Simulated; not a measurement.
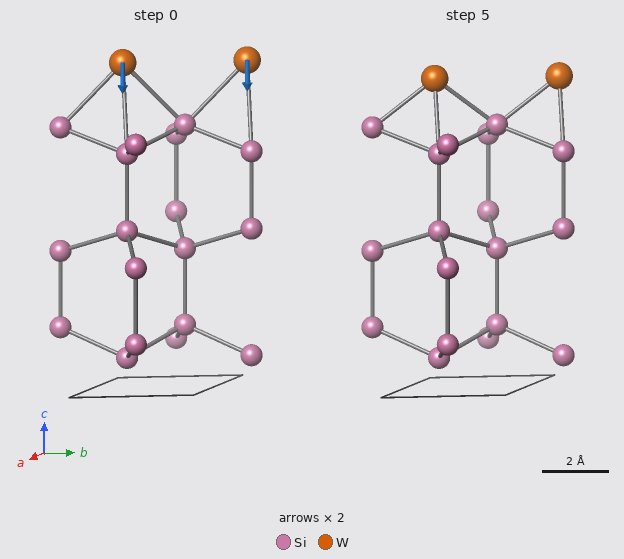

The structure of a slab of composition Si6W (cut from the P6_3/mmc phase) before (left) and after (right) a constrained relaxation, at one scale. The blue arrows give the displacements, magnified 2 times.

A ball-and-stick model of the cell of the calculation, outlined in the plane, without the vacuum, seen slightly off an axis.

Case: W over the place (0/6, 3/6) of the surface cell, its height relaxed. The slab is the (0 0 1) face of Si with W on it. 6 atoms are held fixed.

Computed with an electronic-structure code, DFT PBEsol, scalar-relativistic, plane waves, PAW. Set-up: plane-wave cutoff 420 eV; k-point mesh 9 × 9 × 1; occupations gaussian; smearing width 0.05 eV; collinear spin; dipole correction; atoms relaxed in a fixed cell; force threshold 0.02 eV/Å; at most 25 steps.

> Summarise the run.

The largest move is that of the W atom, 0.49 Å along the normal (−c). Si stays in place. The lattice vectors keep their values. Near-neighbour distances that change, for instance: Si–W 2.853 → 2.408 Å, Si–W 2.738 → 2.412 Å. Bond angles that change, for instance: W–Si–W 88.6° → 104.9°, Si–W–Si 88.6° → 104.9°, Si–Si–W 68.2° → 61.3°. After 4 accepted moves (5 points after the start) the energy has fallen by 0.873 eV per cell of the calculation. The largest force component left free by the constraints goes from 1.6 to 0.0098 eV/Å. 1 step only repeated the SCF at the same geometry. The program noted that the starting moments weren't kept.

Limits of the set-up: the periodic images lie only 3.8 Å apart, so the values are limited by the cell's size.

Time and hardware: the PBEsol relaxation behind this (7 atoms in its input) took 6.9 min on one thread of Arm Neoverse V2, with a peak memory of 0.87 GiB. Command: `dft run input.yaml --threads 1 --pin off --max-ram 2560MiB --backend cpu --events-out ev --progress --plain --runs-dir out`. The host was shared, and the program was a development build.
